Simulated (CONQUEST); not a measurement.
## Energy of AlN along an even scaling of the cell

System: AlN (P6₃mc, 8 atoms in the cell).
Method: Kohn-Sham DFT of a periodic cell, PBEsol, PseudoDojo NC PBEsol, no spin polarisation (CONQUEST 1.3).

The 7 runs differ only in the geometry, by an even scaling of the cell at fixed fractional positions. The structure derives from an entry of the Crystallography Open Database.

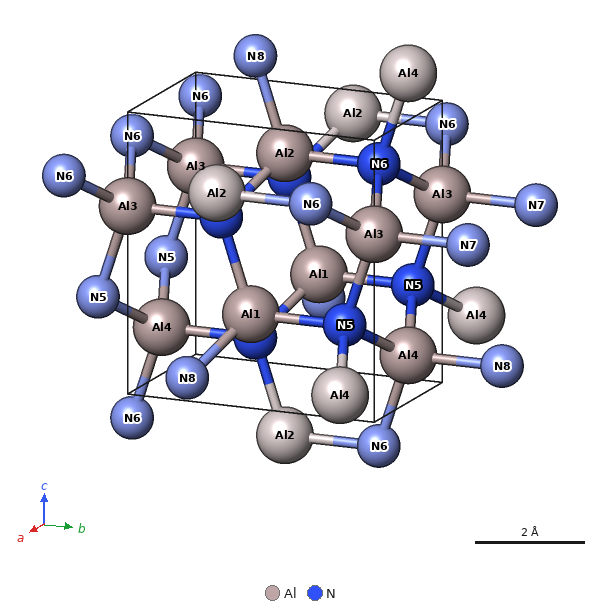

Figure 1. The structure of run 4 (ball-and-stick view of the cell of the calculation, seen slightly off an axis; neighbours outside the cell are drawn fainter; atoms are numbered from 1 in the order of the input).

### Input of run 4
```
IO.Title AlN
IO.Coordinates coords.dat
IO.FractionalAtomicCoords T
IO.Iprint 2
IO.Iprint_init 1
General.NumberOfSpecies 2
General.PseudopotentialType hamann
AtomMove.TypeOfRun static
AtomMove.FullStress T
Grid.PointsAlongX 36
Grid.PointsAlongY 60
Grid.PointsAlongZ 60
DM.SolutionMethod diagon
Diag.MPMesh T
Diag.GammaCentred T
Diag.MPMeshX 9
Diag.MPMeshY 6
Diag.MPMeshZ 5
Diag.kT 0.00183747
minE.SCTolerance 1e-6
SC.MaxIters 100
IO.AtomChargeOutput T
%block ChemicalSpeciesLabel
1 26.980 Al
2 14.010 N
%endblock
```

Command:
```bash
Conquest
```

Lattice vectors (Å) and fractional positions of run 4:
```
   3.113000    0.000000    0.000000
   0.000000    4.981000    0.000000
   0.000000    0.000000    5.391874
Al  0.000000  0.500000  0.333333
Al  0.500000  0.500000  0.833333
Al  0.000000  0.000000  0.666667
Al  0.500000  0.000000  0.166667
N   0.000000  0.880000  0.333333
N   0.500000  0.880000  0.833333
N   0.000000  0.380000  0.666667
N   0.500000  0.380000  0.166667
```

Run 2 has the same physical settings and fractional positions; its lattice vectors (Å) are:
```
   3.070927    0.000000    0.000000
   0.000000    4.913681    0.000000
   0.000000    0.000000    5.319002
```

### Results, with one run withheld

```csv
run,volume per atom (Å³),"free energy per atom, from the lowest run given (meV)",pressure (GPa),gap on the mesh (eV)
1,9.824,39.66,17.58,4.89
2,10.033,?,?,?
3,10.242,8.09,7.24,4.52
4,10.451,1.44,3.04,4.33
5,10.660,0.00,−0.89,4.15
6,10.869,3.54,−4.59,3.97
7,11.078,11.95,−8.06,3.80
```

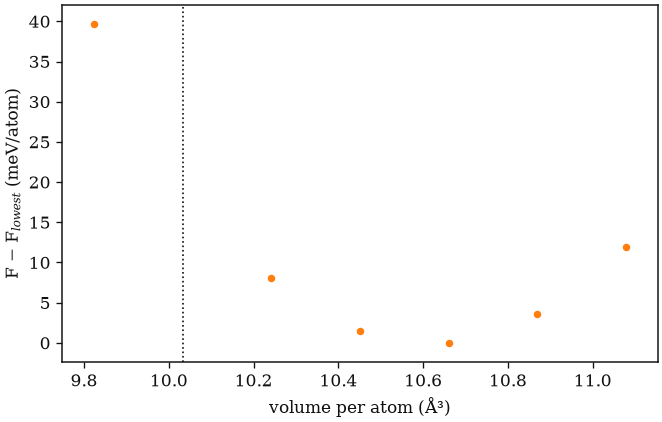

Figure 2. Free energy per atom of the runs given; the dotted line marks run 2.

Estimate the energy of run 2 from the others.

A cubic polynomial in V^(−2/3) (the Birch–Murnaghan form), fitted to the 6 runs given, misses them by at most 0.08 meV per atom. With x = V^(−2/3) − 0.20846 Å⁻², it reads F = 0.48043 + 938.5 x + 3.4116e+05 x² − 1.0317e+06 x³ (meV per atom). At run 2 it gives 20.77 meV per atom, and the run itself gives 20.52. The slope of the fit gives a pressure −dF/dV of 12.01 GPa there, and the run prints 11.84 GPa. The two needn't agree exactly: the fit is approximate, and the printed stress carries an error of its own. The fit has its minimum at 10.611 Å³ per atom, where V d²F/dV² gives 199 GPa. Cell shape and fractional positions are held, so this is the stiffness under even scaling; the relaxed bulk modulus wasn't computed. The gap on the mesh goes, without turning, from 4.89 eV in run 1 to 3.80 eV in run 7; run 2 has 4.72 eV. These are gaps of this functional on this mesh, which can miss the band edges; they aren't the measured gap.

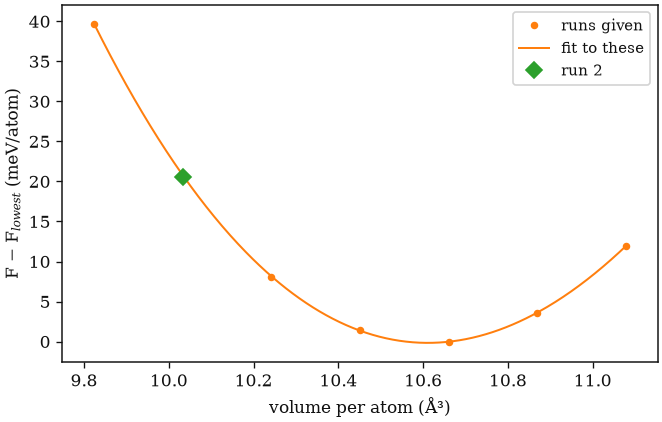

Figure 3. The fit and the withheld run.

### Some lines of the output (run 2)
```
[...]
      Using Fermi-Dirac smearing
          DFT Total Energy                 :       -50.539542523005032 Ha
          DFT Total Energy                 :       -50.952824861146212 Ha
          DFT Total Energy                 :       -50.997781463769357 Ha
          DFT Total Energy                 :       -50.997952760045152 Ha
          DFT Total Energy                 :       -50.997952925887809 Ha
          DFT Total Energy                 :       -50.997952936019928 Ha
      |* DFT total energy        =       -50.997952936019928 Ha
    force: Average pressure:     11.84011674 GPa
```

Notes: With a small basis of atomic orbitals these values can differ much from converged plane-wave results.

Time and hardware: 7 timed runs behind this (PBEsol equation of state) needed 90 s to 1.7 min of wall time each (median 1.7 min), on one thread of AMD EPYC 9R45 (Zen 5). The hosts were shared with other jobs.
